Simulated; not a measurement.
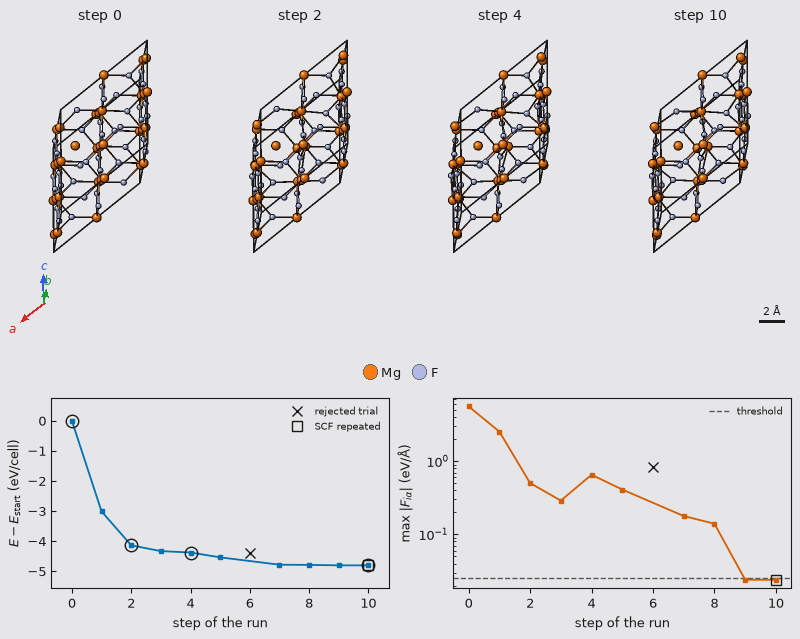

Frames of a relaxation of a defect cell of composition Mg$_{17}$F$_{31}$, marked on the history of the run. A ball-and-stick model of the cell of the calculation (origin shifted), seen from a free direction.

Case: Mg on a F site (f), charge +0, atoms relaxed at the host's cell.

These are results of DFT PBE, scalar-relativistic, plane waves, PAW, not measurements. Set-up: plane-wave cutoff 420 eV; k-point mesh 2 × 2 × 2; occupations gaussian; smearing width 0.01 eV; mesh shifted by (0.5, 0.5, 0.5); collinear spin; atoms relaxed in a fixed cell; force threshold 0.025 eV/Å; at most 45 steps.

> Describe the path.

The energy falls by 4.799 eV per cell of the calculation in 8 accepted moves (10 points after the start). The largest force component goes from 5.6 to 0.024 eV/Å. The line search rejected the trial step at point 6 of the run, counted from 0. 1 step only repeated the SCF at the same geometry. The largest move is that of a Mg atom, 0.61 Å along [−2 −1 −1]. By element the largest moves are Mg 0.61 Å, F 0.38 Å. The cell doesn't change. Near-neighbour distances that change, for instance: Mg–Mg 2.024 → 2.551 Å, Mg–Mg 2.017 → 2.375 Å, F–Mg 2.017 → 1.784 Å, F–Mg 2.017 → 1.846 Å. Bond angles that change, for instance: F–Mg–F 180.0° → 156.1°, F–Mg–F 180.0° → 163.0°, F–Mg–F 180.0° → 164.7°. Cost: 12 min on 4 threads of Arm Neoverse V1, on a shared host, peak memory 2.8 GiB. From step 0 to 2: a Mg atom moves most (0.40 Å), energy −4.133 eV per cell of the calculation. From step 2 to 4: a Mg atom moves most (0.24 Å), energy −0.239 eV per cell of the calculation. From step 4 to 10: F atoms move most (0.18 Å), energy −0.427 eV per cell of the calculation.
